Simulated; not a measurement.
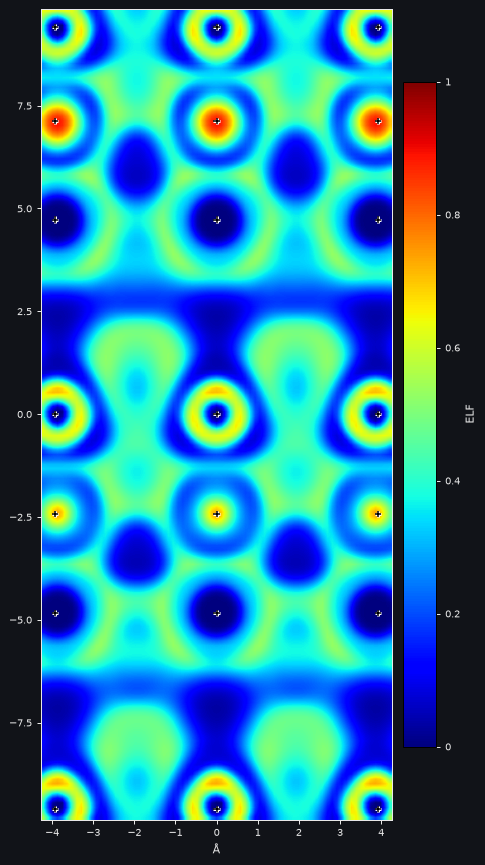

The electron localisation function on a plane through atoms (crosses mark nuclei in the plane).

Level of theory: DFT, PBE, plane waves, PAW.

Candidates:
A. MgTe, a = 6.51 Å, b = 6.51 Å, c = 6.51 Å, α = 90.00°, β = 90.00°, γ = 90.00°. Space group F-43m; started from the zincblende prototype, which need not be the ambient phase.
B. Ga₄As₃P, a = 6.52 Å, b = 3.96 Å, c = 6.85 Å, α = 90.00°, β = 90.00°, γ = 90.00°. Space group Pm; started from the ordered alloy on wurtzite lattice prototype, which need not be the ambient phase; computed pressure about 3 GPa in this cell.
C. Ti₂FeNiSb₂, a = 3.93 Å, b = 3.93 Å, c = 19.02 Å, α = 90.00°, β = 90.00°, γ = 120.00°. Space group R3m; a cell that goes back to a database of computed crystals (as listed there, or changed since), not necessarily the ambient phase; started from the database structure prototype, which need not be the ambient phase; changed on purpose from its base cell (hydrostatic strain -6.0%); computed pressure about 44 GPa in this cell; computed without spin polarisation.

Which system is this?

Candidate C: Ti₂FeNiSb₂ on the (010) plane of the conventional cell, which holds Ti, Fe, Ni and Sb. Ti–Fe (2.29 Å): the ELF is about 0.35 at the midpoint. Fe–Sb (2.39 Å): the ELF is about 0.35 at the midpoint.

Wall times: PBE relaxation (2 atoms), 4.1 s on 2 threads of Arm Neoverse V2; PBE single point (6 atoms), 14 s on 4 threads of Arm Neoverse V1; PBE band structure (8 atoms), 35 s on 4 threads of Arm Neoverse V1. Each time covers all that its run computed. The hosts were shared with other jobs. The program was a development build.
